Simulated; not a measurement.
MnSi

The calculation's input:

```
crystal:
  lattice:
    - [4.4706854331, 0.0, 0.0]
    - [0.0, 4.4706854331, 0.0]
    - [0.0, 0.0, 4.4706854331]
  atoms:
    - { symbol: Mn, position: [0.1371017508, 0.1371017508, 0.1371017508], spin: 1.05 }
    - { symbol: Mn, position: [0.3628982492, 0.8628982492, 0.6371017508], spin: 1.05 }
    - { symbol: Mn, position: [0.6371017508, 0.3628982492, 0.8628982492], spin: 1.05 }
    - { symbol: Mn, position: [0.8628982492, 0.6371017508, 0.3628982492], spin: 1.05 }
    - { symbol: Si, position: [0.8454960211, 0.8454960211, 0.8454960211] }
    - { symbol: Si, position: [0.6545039789, 0.1545039789, 0.3454960211] }
    - { symbol: Si, position: [0.3454960211, 0.6545039789, 0.1545039789] }
    - { symbol: Si, position: [0.1545039789, 0.3454960211, 0.6545039789] }
basis:
  ecutwfc: 420
kpoints:
  mp_grid: { grid: [8, 8, 8] }
hamiltonian:
  xc: pbesol
scf:
  occupations: { method: gaussian, width: 0.1 }
output:
  forces: true
  stress: true
  eigenvalues: true
  populations: true
  write_density: true
  write_potential: true
  elf: true
  volumetric_format: npy
magnetization:
  spin_polarized: true
relax:
  adjacent_minimum: "off"
  f_tol: 0.005
  max_steps: 80
  cell: { stress_tol: 0.05 }
```

Run with:

```sh
dft run input.yaml --threads 2 --pin off --max-ram 5120MiB --backend cpu --events-out ev --progress --plain --runs-dir out
```

Below, planes, directions and counts refer to the conventional cell (a = 4.47 Å, b = 4.47 Å, c = 4.47 Å, α = 90.00°, β = 90.00°, γ = 90.00°).

Space group P2₁3; spin-polarised.

These are results of DFT PBEsol, scalar-relativistic, plane waves, PAW, not measurements.

In a PAW calculation such maps are meaningful between the atoms, not at the nuclei.

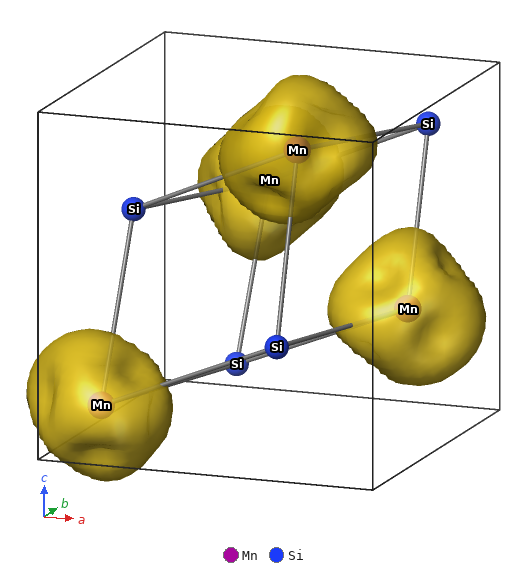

Figure 1. Isosurfaces of the spin density at +0.06 (yellow) and −0.06 e/Å³ (cyan), seen slightly off an axis. Sticks mark near contacts.

### Which atoms carry the moments, and with what signs?

The largest spin moments sit on Mn: +0.9 μB (×4) in one cell of 8 atoms: parallel moments (a ferromagnetic arrangement) in this solution. The cell of the calculation (8 atoms) carries 3.7 μB of net spin moment. Only one sign reaches the isovalue.

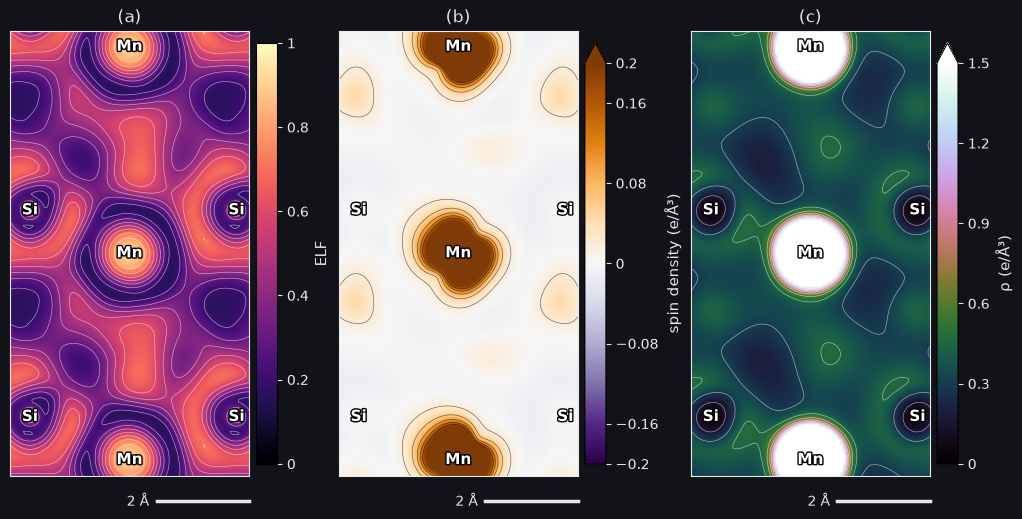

Figure 2. (a) ELF; (b) spin density (up minus down); (c) valence charge density (pseudo) on the (010) plane of the conventional cell.

### What do the fields say about this system?

The section cuts through Mn and Si sites. Atoms just off the plane (Si, 0.9 Å away) can leave unmarked features too. Mn–Si (2.35 Å): ρ at the midpoint is about 0.46 e/Å³; the ELF peaks at about 0.70 in the valence shell of Si, 0.9 Å from its nucleus, and is about 0.45 at the midpoint. Mn–Si (2.50 Å): ρ is about 0.38 e/Å³ halfway; the ELF peaks at about 0.70 in the valence shell of Si, 0.9 Å from its nucleus, and is about 0.45 at the midpoint. Between the atoms the lowest density in this plane is 0.19 e/Å³. The features right at Mn lie inside the PAW spheres, where the map follows smoothed inner orbitals and isn't to be read closely.

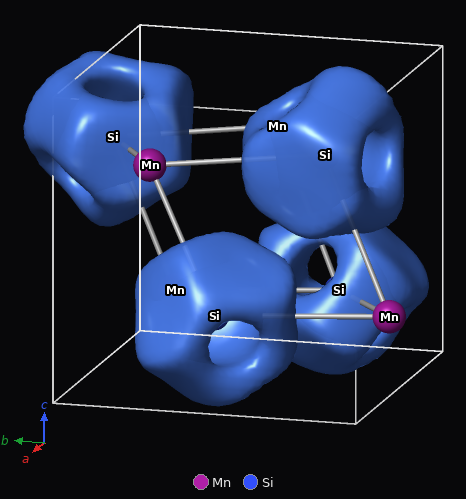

Figure 3. Isosurface of the electron localisation function at 0.55 (blue), seen at an oblique angle. Core shells and regions of very low density are left out. Sticks mark near contacts.

### What do the ELF domains correspond to?

At this value the surface marks out four regions wrapped around Si (the valence shell of each), counted in one cell of 8 atoms. Regions shared between cells count once.


Mn–Si (2.26 Å): the ELF peaks at about 0.65 in the valence shell of Si, 0.8 Å from its nucleus, and is about 0.45 at the midpoint.

### Does the calculation make it a metal, or give it a gap?

It is gapless in this calculation (a metal or semimetal).

Run time: a run of the PBEsol cell relaxation behind this (8 atoms in its input) took 42 s (wall time) on 2 threads of Intel Xeon 6975P-C (Granite Rapids), with a peak memory of 0.63 GiB. The host was shared with other jobs. The program was a development build.
